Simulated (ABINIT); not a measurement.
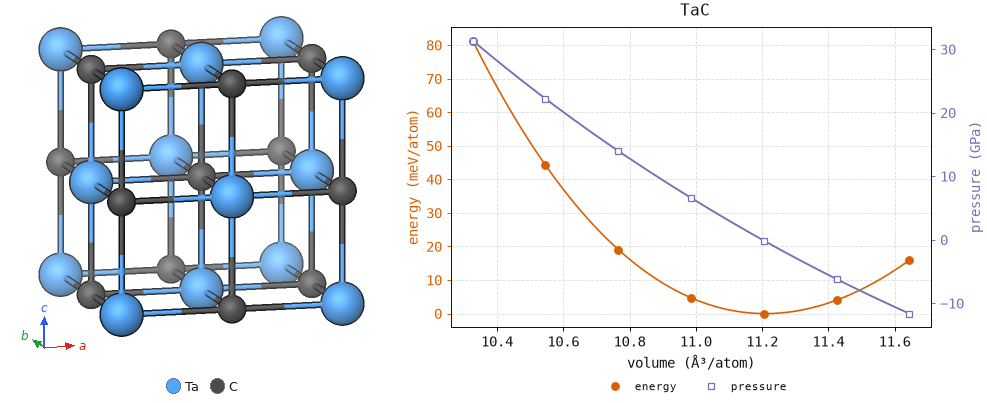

**Figure.** Energy and pressure against volume for TaC, space group Fm-3m (No. 225). The conventional cell is drawn beside the plot.

A third-order Birch–Murnaghan fit gives V0 = 11.21 Å³/atom, B0 = 324 GPa and B′ = 4.3. The energy is 81.32 meV/atom at volume 10.33 Å³/atom and 15.93 meV/atom at 11.64 Å³/atom; the lowest computed point is at volume 11.21 Å³/atom (0.01 meV/atom), and no other minimum shows. The pressure falls from 31.37 GPa at volume 10.33 Å³/atom to −11.62 GPa at 11.64 Å³/atom, and changes sign near 11.20 Å³/atom.

Computed with ABINIT 10.8.3: plane-wave DFT, no spin polarisation; energies at scaled volumes of the given cell, shape and fractions fixed, counted from the fit's minimum, third-order Birch-Murnaghan fit. Level: PBE.

```tsv
setting	value
k mesh	10×10×10
occupations	Fermi–Dirac
smearing width	0.05 eV
potentials	JTH PAW PBE v2.0
wave cutoff	517 eV
program settings	ecut fine grid 1034.03 eV
```

Cell as given: a = 3.144 Å, b = 3.144 Å, c = 3.144 Å, α = 60.00°, β = 60.00°, γ = 60.00°; 2 atoms.

Limits of the calculation: pressures at fixed basis lie under the slope of the energies.

Time and hardware: the PBE equation of state behind this (2 atoms in its input) took 64 s of wall time on one thread of Arm Neoverse V1. The command was `abinit run.abi > log 2>&1`. The host was shared with other jobs.
